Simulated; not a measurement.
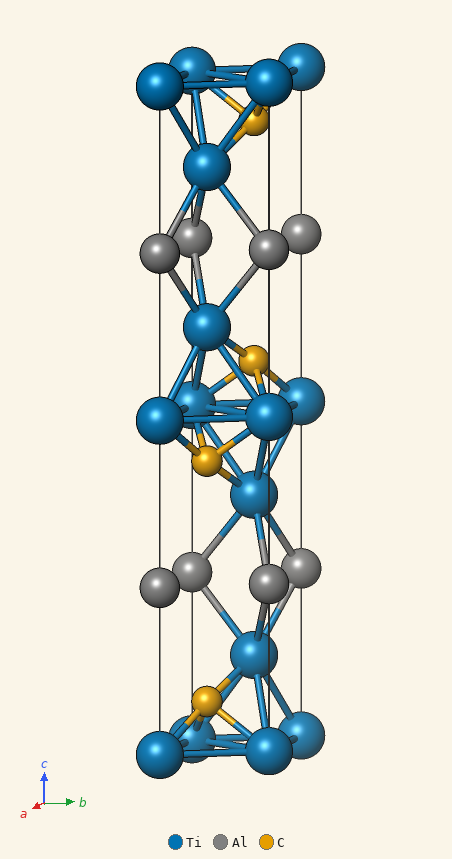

Ball-and-stick drawing of the structure, looking slightly off an axis. The lines enclose the conventional unit cell; boundary atoms appear with their images.

Lattice: a = 2.963 Å, b = 2.963 Å, c = 17.852 Å, α = 90.00°, β = 90.00°, γ = 120.00°.

Contacts drawn as bonds: Al–Ti up to 3.15 Å, C–Ti up to 2.54 Å, Ti–Ti up to 2.96 Å (cut-off distances).

### Determine the stoichiometry.

Ti₃AlC₂. The cell holds 6 Ti, 2 Al, 4 C, counting shared atoms by their share.

### What space-group symmetry does the structure have?

P6_3/mmc (No. 194), with Ti on 2a, Ti on 4f, Al on 2b and C on 4f.

Starting structure: a structure based on an entry of the Crystallography Open Database. It was relaxed at fixed volume with the program, DFT PBEsol, scalar-relativistic, plane waves, PAW.

At this level of theory the run's own cell isn't at rest (compressed, at 19 GPa), so its distances can differ from those at equilibrium, the more so the softer the solid.

Run time: a run of the PBEsol fixed-volume relaxation behind this (12 atoms in its input) took 17 s (wall time) on 4 threads of Intel Xeon 6975P-C (Granite Rapids), with a peak memory of 0.74 GiB. The host was shared with other jobs. The program was a development build.
